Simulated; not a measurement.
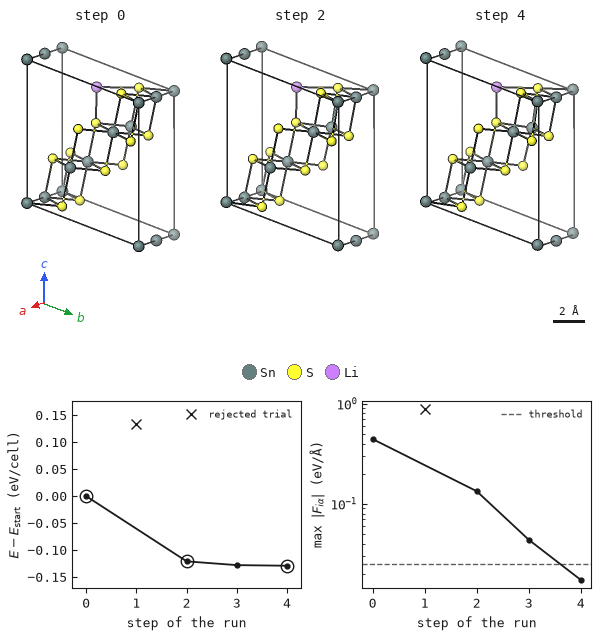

Frames of a relaxation of a defect cell of composition LiSn6S12, marked on the history of the run. The picture is a ball-and-stick view of the cell of the calculation, seen slightly off an axis.

Case: Li interstitial, charge +0, atoms relaxed at the host's cell.

Computed with an electronic-structure code, DFT PBE, scalar-relativistic, plane waves, PAW.

The input:
```yaml
crystal:
  lattice:
    - [-3.7031249136, 6.4140004972, 0.0]
    - [3.7031249136, 0.0, 6.8276761257]
    - [5.5546873704, 3.2070002486, -6.8276761257]
  atoms:
    - { symbol: Sn, position: [0.0, 0.0, 0.0], spin: 0.111 }
    - { symbol: Sn, position: [0.5, 0.0, 0.0] }
    - { symbol: Sn, position: [0.3333333333, 0.3333333333, 0.3333333333] }
    - { symbol: Sn, position: [0.8333333333, 0.3333333333, 0.3333333333] }
    - { symbol: Sn, position: [0.1666666667, 0.6666666667, 0.6666666667], spin: 0.111 }
    - { symbol: Sn, position: [0.6666666667, 0.6666666667, 0.6666666667] }
    - { symbol: S, position: [0.313852776, 0.255411104, 0.0389611146], spin: 0.111 }
    - { symbol: S, position: [0.813852776, 0.255411104, 0.0389611146], spin: 0.111 }
    - { symbol: S, position: [0.6471861093, 0.5887444374, 0.372294448] }
    - { symbol: S, position: [0.1471861093, 0.5887444374, 0.372294448] }
    - { symbol: S, position: [0.4805194427, 0.9220777707, 0.7056277813] }
    - { symbol: S, position: [0.9805194427, 0.9220777707, 0.7056277813], spin: 0.111 }
    - { symbol: S, position: [0.186147224, 0.744588896, 0.9610388854], spin: 0.111 }
    - { symbol: S, position: [0.686147224, 0.744588896, 0.9610388854] }
    - { symbol: S, position: [0.5194805573, 0.0779222293, 0.2943722187] }
    - { symbol: S, position: [0.0194805573, 0.0779222293, 0.2943722187] }
    - { symbol: S, position: [0.3528138907, 0.4112555626, 0.627705552], spin: 0.111 }
    - { symbol: S, position: [0.8528138907, 0.4112555626, 0.627705552], spin: 0.111 }
    - { symbol: Li, position: [0.0833333333, 0.3333333333, 0.8333333333], spin: 0.111 }
  host:
    lattice:
      - [3.7031249136, 0.0, 0.0]
      - [-1.8515624568, 3.2070002486, 0.0]
      - [0.0, 0.0, 6.8276761257]
    atoms:
      - { symbol: Sn, position: [0.0, 0.0, 0.0] }
      - { symbol: S, position: [0.3333333333, 0.6666666667, 0.2164499894] }
      - { symbol: S, position: [0.6666666667, 0.3333333333, 0.7835500106] }
basis:
  ecutwfc: 420
  xc_grid: 2
kpoints:
  mp_grid: { grid: [3, 3, 3], shift: [0.0, 0.0, 0.0] }
hamiltonian:
  xc: pbe
scf:
  occupations: { method: gaussian, width: 0.01 }
output:
  forces: true
  stress: false
  eigenvalues: true
  populations: true
  charged_corrections:
    defect_position: [0.08333333, 0.33333333, 0.83333333]
    epsilon: [[16.679, 0.0, 0.0], [0.0, 16.679, 0.0], [0.0, 0.0, 3.6595]]
  write_density: true
  write_potential: true
  elf: true
  volumetric_format: npy
magnetization:
  spin_polarized: true
relax:
  adjacent_minimum: "off"
  f_tol: 0.025
  max_steps: 45
```

Run as
```bash
dft run input.yaml --threads 4 --pin off --max-ram 10240MiB --backend cpu --events-out ev --progress --plain --runs-dir out
```

**What happens along the run?**

After 3 accepted moves (4 points after the start) the energy has fallen by 0.129 eV per cell of the calculation. Largest force component: 0.44 eV/Å at the start, 0.017 eV/Å at the end. The line search rejected the trial step at point 1 of the run, counted from 0. The largest moves, 0.12 Å, are those of Sn1 and Sn5. Sn1 goes along [−1 −2 1]. By element the largest moves are Sn 0.12 Å, S 0.08 Å. Li stays in place. The lattice vectors keep their values. Some distances before and after: S12–Li19 2.884 → 2.816 Å, S17–Li19 2.884 → 2.825 Å, S18–Li19 2.884 → 2.836 Å, Sn2–S13 2.599 → 2.640 Å. Among the angles between lasting bonds that change: S12–Sn5–S17 180.0° → 173.9°, S10–Sn5–S13 180.0° → 174.8°, S13–Sn5–S17 90.9° → 85.9°. The program noted that the starting moments weren't kept. The run took 94 s on 4 threads of Intel(R) Xeon(R) 6975P-C (Granite Rapids), on a shared host, peak memory 2.1 GiB. From step 0 to 2: Sn atoms move most (0.08 Å), energy −0.121 eV per cell of the calculation. From step 2 to 4: Sn atoms move most (0.05 Å), energy −8.1 meV per cell of the calculation.

Limits of the set-up: the periodic images lie only 7.4 Å apart, so the values are limited by the cell's size.
